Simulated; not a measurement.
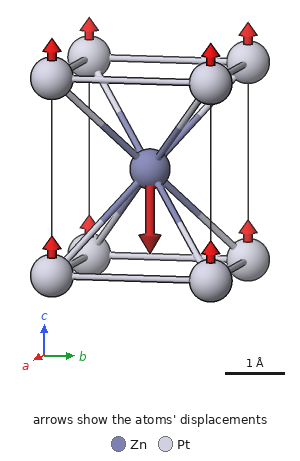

Phonons of crystalline ZnPt at 0.98 times its rest volume, space group P4/mmm (No. 123), at the zone centre. The optical levels lie at 173 (×2), 223 cm⁻¹. One mode is drawn. Displacements are drawn as red arrows; their common scale and sign are arbitrary. The picture is a ball-and-stick view of the cell of the calculation, seen slightly off an axis.

Level of theory: DFT LDA, scalar-relativistic, plane waves, PAW. Settings: plane-wave cutoff 420 eV; k-point mesh 16 × 16 × 12; occupations fermi dirac; smearing width 0.15 eV; no spin polarisation.

The frequencies depend somewhat on the k-mesh and the smearing.

To which level does it belong?

The level at 223 cm⁻¹. This is the A₂u mode, the highest optical level, infrared-active by symmetry. The Zn sublattice moves against the Pt sublattice, along c; the kinetic energy is shared as Zn 75 %, Pt 25 %. The crystal is a metal, so free carriers screen the infrared response.

The LDA phonon run behind this took 1.7 min of wall time on one thread of Arm Neoverse V1, with a peak memory of 1.1 GiB. Command: `dft run input.yaml --threads 1 --pin off --max-ram 3072MiB --backend cpu --events-out ev --progress --plain --runs-dir out`. The host was shared, and the program was a development build.
